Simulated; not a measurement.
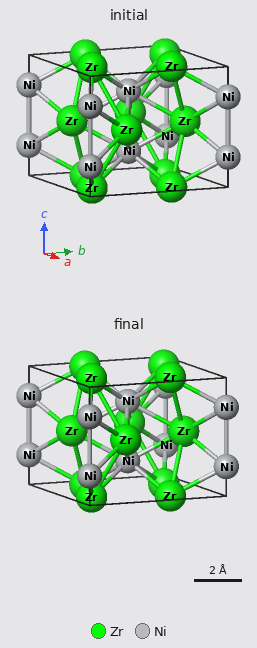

The structure of a crystal of Zr2Ni (set up in I4/mcm) before (top) and after (bottom) a relaxation, at one scale.

A ball-and-stick model of the conventional cell (2 times the calculation's cell), seen slightly off an axis. Lengths and directions refer to the drawn axes.

These are results of DFT PBEsol, scalar-relativistic, plane waves, PAW, not measurements.

Input file:
```yaml
crystal:
  lattice:
    - [-3.2385, 3.2385, 2.6205]
    - [3.2385, -3.2385, 2.6205]
    - [3.2385, 3.2385, -2.6205]
  atoms:
    - { symbol: Zr, position: [0.1629, 0.6629, 0.8258] }
    - { symbol: Zr, position: [0.6629, 0.8371, 0.5] }
    - { symbol: Zr, position: [0.8371, 0.3371, 0.1742] }
    - { symbol: Zr, position: [0.3371, 0.1629, 0.5] }
    - { symbol: Ni, position: [0.75, 0.75, 0.0] }
    - { symbol: Ni, position: [0.25, 0.25, 0.0] }
basis:
  ecutwfc: 420
kpoints:
  mp_grid: { grid: [10, 10, 10] }
hamiltonian:
  xc: pbesol
scf:
  occupations: { method: gaussian, width: 0.1 }
output:
  forces: true
  stress: true
  eigenvalues: true
  write_density: true
  write_potential: true
  elf: true
  volumetric_format: npy
relax:
  adjacent_minimum: "off"
  f_tol: 0.005
  max_steps: 80
  cell: { stress_tol: 0.05 }
```

Run as
```bash
dft run input.yaml --threads 1 --pin off --max-ram 2560MiB --backend cpu --events-out ev --progress --plain --runs-dir out
```

### Summarise the run.

The atoms keep their places relative to the cell (all moves are under 0.005 Å). The volume changes by −3.5 %, with a = b 6.477 → 6.421 Å (−0.9 %), c 5.241 → 5.147 Å (−1.8 %). Some distances before and after: Zr1–Zr3 3.068 → 3.019 Å, Ni5–Ni6 2.620 → 2.574 Å, Zr1–Zr2 3.365 → 3.318 Å, Zr1–Zr2 (another image) 3.429 → 3.399 Å. The space group stays I4/mcm (No. 140). After 3 accepted moves (5 points after the start) the energy has fallen by 9.1 meV per atom. The largest force component goes from 0.071 to 0.00024 eV/Å. The pressure goes from −4.32 to 0.00 GPa. The line search rejected the trial step at point 1 of the run, counted from 0. The SCF was repeated once at an unchanged geometry on a basis and grid sized afresh for the cell, which shifted the energy by 0.1 meV per atom at most.

Limits of the set-up: an element that often carries a moment was run without spin polarisation.

Timing: a run of the PBEsol cell relaxation behind this (6 atoms in its input) took 6.9 min of wall time on one thread of Arm Neoverse N1, with a peak memory of 0.68 GiB. The host was shared with other jobs. The program was a development build.
